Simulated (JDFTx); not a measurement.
## Band-structure run, with input and output: ZrO2

The run: band-structure run of ZrO2 (Fm-3m, 3 atoms in the cell). Method and program: Kohn-Sham DFT of a periodic cell, r2SCAN, SG15-PBE-1.2, no spin polarisation (JDFTx 1.7.0 (patched build)).

The structure derives from a Materials Project entry.

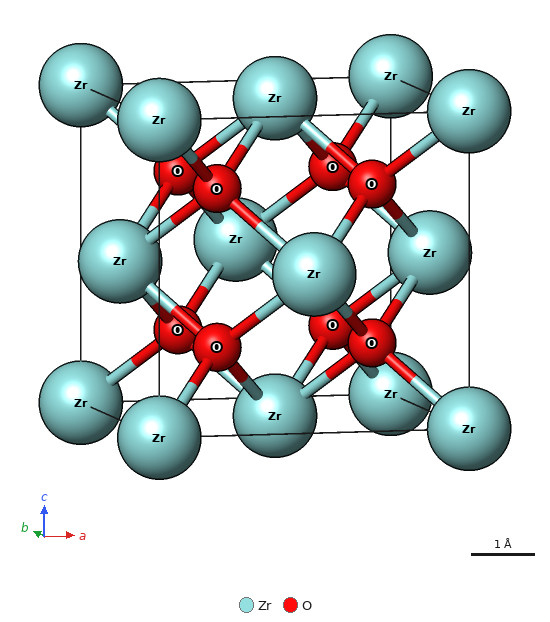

**Figure 1.** The structure as given in the input (ball-and-stick view of the cell 4 times as large as that of the calculation, set on its symmetry axes, seen slightly off an axis). Near neighbours in the crystal (not all of them lie inside the picture): Zr has 8 O at 2.20 Å; O has 4 Zr at 2.20 Å.

## Input
```
lattice \
    0.0000000000     2.5450727058     2.5450727058 \
    2.5450727058     0.0000000000     2.5450727058 \
    2.5450727058     2.5450727058     0.0000000000
latt-scale 1.889726124626 1.889726124626 1.889726124626
coords-type Lattice
ion Zr     0.0000000000     0.0000000000     0.0000000000 1
ion O      0.7500000000     0.7500000000     0.7500000000 1
ion O      0.2500000000     0.2500000000     0.2500000000 1

ion-species pseudo/Zr.upf
ion-species pseudo/O.upf
elec-cutoff 40 320
elec-ex-corr mgga-x-r2scan mgga-c-r2scan
elec-smearing Fermi 0.0018374661
elec-n-bands 18
electronic-minimize nIterations 30 energyDiffThreshold 1e-06
davidson-band-ratio 1.3
forces-output-coords Cartesian
include path.kpoints
symmetries none
fix-electron-density run.$VAR

dump-name bands.$VAR
dump End Ecomponents EigStats BandEigs Kpoints Forces
```

## File path.kpoints
```
kpoint +0.0000000000 +0.0000000000 +0.0000000000 0.020000000000
kpoint +0.0714285714 +0.0000000000 +0.0714285714 0.020000000000
kpoint +0.1428571429 +0.0000000000 +0.1428571429 0.020000000000
kpoint +0.2142857143 +0.0000000000 +0.2142857143 0.020000000000
kpoint +0.2857142857 +0.0000000000 +0.2857142857 0.020000000000
kpoint +0.3571428571 +0.0000000000 +0.3571428571 0.020000000000
kpoint +0.4285714286 +0.0000000000 +0.4285714286 0.020000000000
kpoint +0.5000000000 +0.0000000000 +0.5000000000 0.020000000000
kpoint +0.5000000000 +0.0833333333 +0.5833333333 0.020000000000
kpoint +0.5000000000 +0.1666666667 +0.6666666667 0.020000000000
kpoint +0.5000000000 +0.2500000000 +0.7500000000 0.020000000000
kpoint +0.4375000000 +0.3125000000 +0.7500000000 0.020000000000
kpoint +0.3750000000 +0.3750000000 +0.7500000000 0.020000000000
kpoint +0.3281250000 +0.3281250000 +0.6562500000 0.020000000000
kpoint +0.2812500000 +0.2812500000 +0.5625000000 0.020000000000
kpoint +0.2343750000 +0.2343750000 +0.4687500000 0.020000000000
kpoint +0.1875000000 +0.1875000000 +0.3750000000 0.020000000000
kpoint +0.1406250000 +0.1406250000 +0.2812500000 0.020000000000
kpoint +0.0937500000 +0.0937500000 +0.1875000000 0.020000000000
kpoint +0.0468750000 +0.0468750000 +0.0937500000 0.020000000000
kpoint +0.0000000000 +0.0000000000 +0.0000000000 0.020000000000
kpoint +0.0833333333 +0.0833333333 +0.0833333333 0.020000000000
kpoint +0.1666666667 +0.1666666667 +0.1666666667 0.020000000000
kpoint +0.2500000000 +0.2500000000 +0.2500000000 0.020000000000
kpoint +0.3333333333 +0.3333333333 +0.3333333333 0.020000000000
kpoint +0.4166666667 +0.4166666667 +0.4166666667 0.020000000000
kpoint +0.5000000000 +0.5000000000 +0.5000000000 0.020000000000
kpoint +0.5250000000 +0.4500000000 +0.5250000000 0.020000000000
kpoint +0.5500000000 +0.4000000000 +0.5500000000 0.020000000000
kpoint +0.5750000000 +0.3500000000 +0.5750000000 0.020000000000
kpoint +0.6000000000 +0.3000000000 +0.6000000000 0.020000000000
kpoint +0.6250000000 +0.2500000000 +0.6250000000 0.020000000000
kpoint +0.5625000000 +0.2500000000 +0.6875000000 0.020000000000
kpoint +0.5000000000 +0.2500000000 +0.7500000000 0.020000000000
kpoint +0.5000000000 +0.2916666667 +0.7083333333 0.020000000000
kpoint +0.5000000000 +0.3333333333 +0.6666666667 0.020000000000
kpoint +0.5000000000 +0.3750000000 +0.6250000000 0.020000000000
kpoint +0.5000000000 +0.4166666667 +0.5833333333 0.020000000000
kpoint +0.5000000000 +0.4583333333 +0.5416666667 0.020000000000
kpoint +0.5000000000 +0.5000000000 +0.5000000000 0.020000000000
kpoint +0.4791666667 +0.4791666667 +0.5416666667 0.020000000000
kpoint +0.4583333333 +0.4583333333 +0.5833333333 0.020000000000
kpoint +0.4375000000 +0.4375000000 +0.6250000000 0.020000000000
kpoint +0.4166666667 +0.4166666667 +0.6666666667 0.020000000000
kpoint +0.3958333333 +0.3958333333 +0.7083333333 0.020000000000
kpoint +0.3750000000 +0.3750000000 +0.7500000000 0.020000000000
kpoint +0.6250000000 +0.2500000000 +0.6250000000 0.020000000000
kpoint +0.5833333333 +0.1666666667 +0.5833333333 0.020000000000
kpoint +0.5416666667 +0.0833333333 +0.5416666667 0.020000000000
kpoint +0.5000000000 +0.0000000000 +0.5000000000 0.020000000000
```

Machine: 1 thread of Arm Neoverse V1, 24 GiB of memory available, shared host.

Command:
```bash
jdftx -c 1 -i bands.in -o bands.out
```

## The program's output
```
*************** JDFTx 1.7.0 (patched build) ***************

Input parsed successfully to the following command list (including defaults):
[... the input with its defaults ...]

---------- Initializing the Grid ----------
R =
[            0      4.80949      4.80949  ]
[      4.80949            0      4.80949  ]
[      4.80949      4.80949            0  ]
unit cell volume = 222.499
G =
[  -0.653207   0.653207   0.653207  ]
[   0.653207  -0.653207   0.653207  ]
[   0.653207   0.653207  -0.653207  ]
Minimum fftbox size, Smin = [  56  56  56  ]
Chosen fftbox size, S = [  56  56  56  ]

---------- Initializing tighter grid for wavefunction operations ----------
R =
[            0      4.80949      4.80949  ]
[      4.80949            0      4.80949  ]
[      4.80949      4.80949            0  ]
unit cell volume = 222.499
G =
[  -0.653207   0.653207   0.653207  ]
[   0.653207  -0.653207   0.653207  ]
[   0.653207   0.653207  -0.653207  ]
Minimum fftbox size, Smin = [  40  40  40  ]
Chosen fftbox size, S = [  40  40  40  ]

---------- Exchange Correlation functional ----------
Initialized LibXC exchange functional 'Re-regularized SCAN exchange by Furness et al'
Initialized LibXC correlation functional 'Re-regularized SCAN correlation by Furness et al'

---------- Setting up pseudopotentials ----------
Width of ionic core gaussian charges (only for fluid interactions / plotting) set to 0

Reading pseudopotential file 'pseudo/Zr.upf':
  'Zr' pseudopotential, 'PBE' functional
  Generated using ONCVPSP code by D. R. Hamann
  12 valence electrons, 0 orbitals, 6 projectors, 602 radial grid points, with lMax = 2
  Core radius for overlap checks: 2.10 bohrs.

Reading pseudopotential file 'pseudo/O.upf':
  'O' pseudopotential, 'PBE' functional
  Generated using ONCVPSP code by D. R. Hamann
  6 valence electrons, 0 orbitals, 4 projectors, 602 radial grid points, with lMax = 1
  Core radius for overlap checks: 1.29 bohrs.

Initialized 2 species with 3 total atoms.

Folded 50 k-points by 1x1x1 to 50 k-points.

---------- Setting up k-points, bands, fillings ----------
No reducable k-points.
Computing the number of bands and number of electrons
Calculating initial fillings.
nElectrons:  24.000000   nBands: 18   nStates: 50

----- Setting up reduced wavefunction bases (one per k-point) -----
average nbasis = 2693.240 , ideal nbasis = 2688.507

---------- Setting up ewald sum ----------
Optimum gaussian width for ewald sums = 2.041649 bohr.
Real space sum over 1331 unit cells with max indices [  5  5  5  ]
Reciprocal space sum over 3375 terms with max indices [  7  7  7  ]

---------- Allocating electronic variables ----------
Reading n from file 'run.n' ... done
Reading tau from file 'run.tau' ... done
Initializing wave functions:  (No orbitals for LCAO)  bandwidth-limited random numbers

----------- Band structure minimization -------------
Minimization will be done independently for each quantum number.

---- Minimization of quantum number:     0  [ +0.0000000 +0.0000000 +0.0000000 ]  0.040000000 ----
BandDavidson: Iter:   0  Eband: +0.451961324861673
BandDavidson: Iter:   1  Eband: +0.196780733299916  dEband: -2.551806e-01
BandDavidson: Iter:   2  Eband: +0.145364593896784  dEband: -5.141614e-02
BandDavidson: Iter:   3  Eband: +0.129643404230710  dEband: -1.572119e-02
[... 765 lines of inner loops ...]
BandDavidson: Iter:   9  Eband: +0.113613666353809  dEband: -3.729198e-06
BandDavidson: Iter:  10  Eband: +0.113612928003973  dEband: -7.383498e-07
BandDavidson: Converged (dEband<1.000000e-06)
	FillingsUpdate:  mu: +0.530638878  nElectrons: 24.000000

Dumping 'bands.eigStats' ...
	eMin: -1.399248 at state 20 ( [ +0.000000 +0.000000 +0.000000 ] spin 0 )
	HOMO: +0.435627 at state 7 ( [ +0.500000 +0.000000 +0.500000 ] spin 0 )
	mu  : +0.530639
	LUMO: +0.580369 at state 20 ( [ +0.000000 +0.000000 +0.000000 ] spin 0 )
	eMax: +0.957251 at state 49 ( [ +0.500000 +0.000000 +0.500000 ] spin 0 )
	HOMO-LUMO gap: +0.144743
	Optical gap  : +0.158079 at state 7 ( [ +0.500000 +0.000000 +0.500000 ] spin 0 )
Done!
```

## Results in brief

- outcome: converged
- space group (tolerance 0.01 Å): Fm-3m (225)
- electrons treated: 24
- gap on the band path: 3.94 eV
- wall time: 1.8 min
- peak memory: 0.1 GiB

Points of doubt noted for this run: metagga forces on grid.
